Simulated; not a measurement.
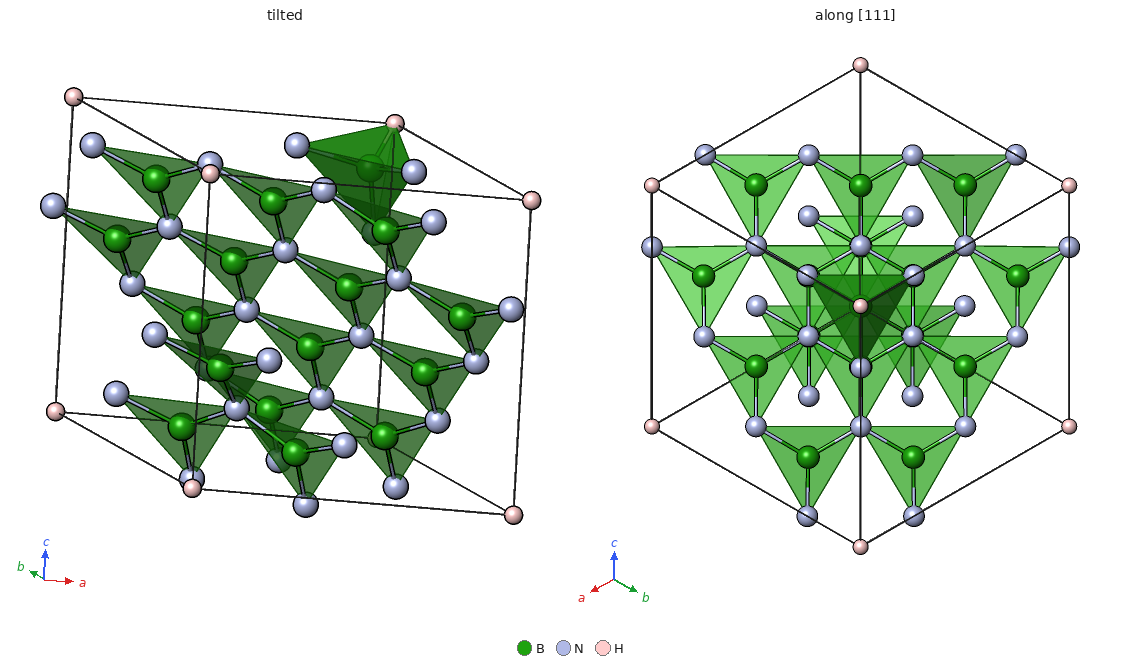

The figure gives a polyhedral picture of the atoms, viewed slightly off an axis and along [111]. Atoms at the boundary of the simulation cell (the box) are drawn once for each face, edge or corner they touch. Some atoms of the next cells are drawn as well.

- The material is B$_{16}$HN$_{16}$.
- Content of the cell: 16 B, 1 H, 16 N (Z = 1).
- Each N atom is coordinated by three B in a distorted trigonal planar arrangement. The neighbours of H is one B.
- The contacts within bonding distance build B16HN16 layers parallel to (111).

It goes back to a structure listed in the Materials Project, repeated into a supercell with a point defect put in. The atoms were relaxed in a fixed cell with DFT PBE+D3(BJ), scalar-relativistic, plane waves, PAW.

The PBE+D3(BJ) relaxation behind this (33 atoms in its input) took 30 s of wall time on 4 threads of Arm Neoverse V1, with a peak memory of 0.73 GiB. The host was shared with other jobs. The program was a development build.
